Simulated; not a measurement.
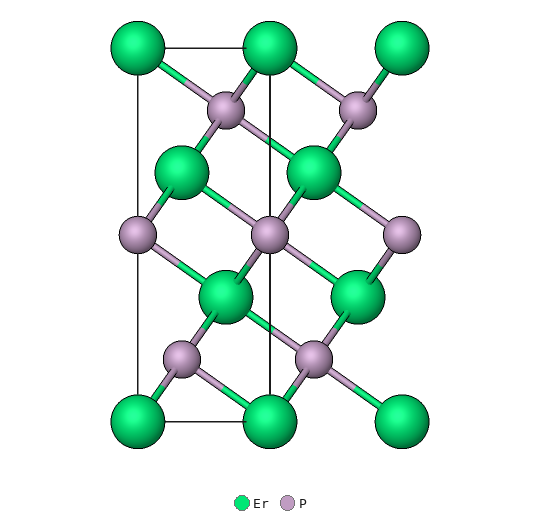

The picture looks along a close-packed row of the hexagonal mesh; [111] points upwards. Every atom sits on one of the three columns of the mesh; call them A, B, C in the order in which they first turn up. The box is the hexagonal cell of the face-centred cubic lattice. The sequence starts with the first layer at or above the cell's origin.

System ErP (space group Fm-3m, No. 225); source of the atomic positions: the input geometry of an electronic-structure calculation (not necessarily at equilibrium).

**List the layers of one repeat.**

Er(A) – P(B) – Er(C) – P(A) – Er(B) – P(C) (six layers in 9.70 Å).

**How are the P layers alone stacked?**

P layers alone: BAC, the cubic close-packed type.

**Which positions between or in the P layers do the other atoms fill?**

Er: three octahedral sites (per hexagonal cell).

Timing: the calculation behind this (2 atoms in its input) needed 6.9 min (wall time) on one thread (processor not recorded). The program was a development build.
